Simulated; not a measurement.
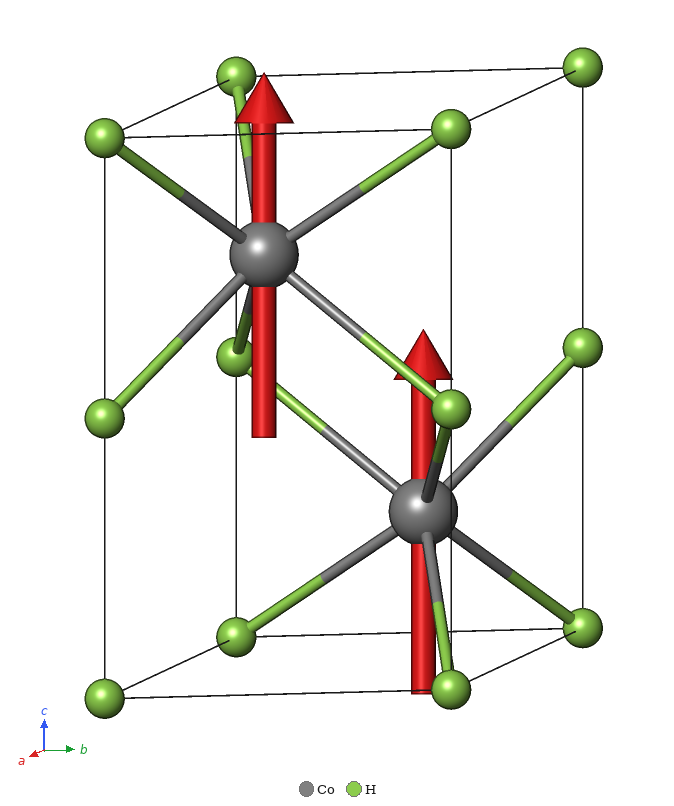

The figure gives a ball-and-stick picture of the atoms, viewed slightly off an axis. The frame is the simulation cell; atoms at its boundary are shown with their periodic copies. Arrows are the site magnetic moments above 0.25 μB (those induced on non-metal atoms are left out); longer means larger, and red and blue are up and down (without spin-orbit coupling the axis itself is arbitrary).

This is the state reached for CoH. Computational set-up: DFT PBE, scalar-relativistic, plane waves, PAW, plane waves up to 420 eV, an 18×18×8 grid in reciprocal space, Gaussian smearing of 0.1 eV, collinear spins.

Question: Read the magnetic state from the picture.

Answer: Ferromagnetic (within this cell). Site moments: 2 Co +1.3 μB. The net spin moment of the whole cell is 2.6 μB.

The structure comes from a structure based on an entry of the Crystallography Open Database. Relaxation method: DFT PBE, scalar-relativistic, plane waves, PAW.

The PBE cell relaxation behind this (4 atoms in its input) took 28 s (wall time) on 2 threads of Arm Neoverse V2, with a peak memory of 0.46 GiB. The host was shared with other jobs. The program was a development build.
